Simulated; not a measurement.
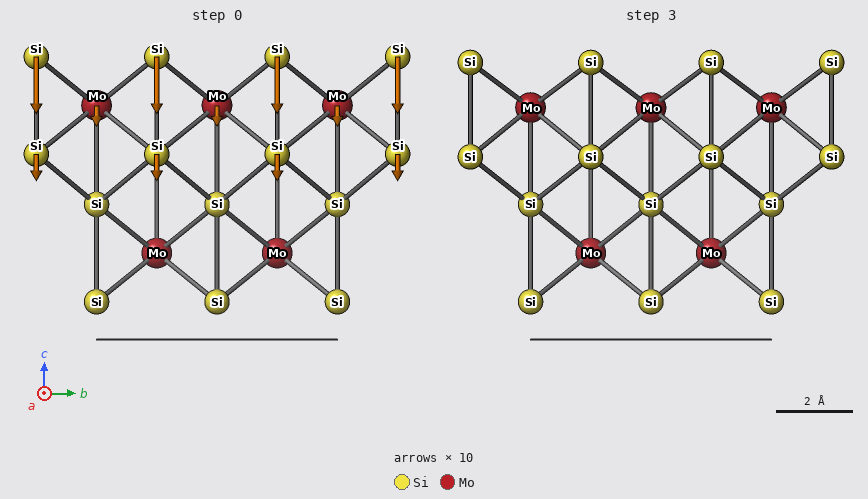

The structure of a slab of composition Si$_{2}$Mo (cut from the I4/mmm phase) before (left) and after (right) a constrained relaxation, at one scale. The orange arrows give the displacements, magnified 10 times.

The picture is a ball-and-stick view of the 2 × 2 repeat of the cell, outlined in the plane, without the vacuum, seen along the a axis.

Case: clean slab, lower half held. The slab is the (0 0 1) face of Si2Mo. 3 atoms are held fixed.

All numbers below come from an electronic-structure code, DFT PBEsol, scalar-relativistic, plane waves, PAW. Set-up: plane-wave cutoff 420 eV; k-point mesh 9 × 9 × 1; occupations gaussian; smearing width 0.1 eV; no spin polarisation; dipole correction; atoms relaxed in a fixed cell; force threshold 0.03 eV/Å; at most 70 steps.

**Describe what moved and what it gained.**

Over 3 geometry steps the energy falls by 48.4 meV per cell of the calculation. The largest force component left free by the constraints goes from 0.54 to 0.0057 eV/Å. A Si atom moves most: 0.15 Å along the normal (−c). Largest moves by element: Si 0.15 Å, Mo 0.06 Å. The lattice vectors keep their values. Near-neighbour distances that change, for instance: Si–Si 2.580 → 2.500 Å, Mo–Si 2.621 → 2.548 Å, Mo–Si 2.599 → 2.553 Å, Si–Si 2.619 → 2.583 Å. Bond angles that change, for instance: Mo–Si–Mo 120.5° → 124.2°.

Run time: a run of the PBEsol relaxation behind this (6 atoms in its input) took 18 s of wall time on one thread of Intel Xeon Platinum 8559C (Emerald Rapids), with a peak memory of 0.5 GiB. Command: `dft run input.yaml --threads 1 --pin off --max-ram 2560MiB --backend cpu --events-out ev --progress --plain --runs-dir out`. The host was shared, so the time is rough. The program was a development build.
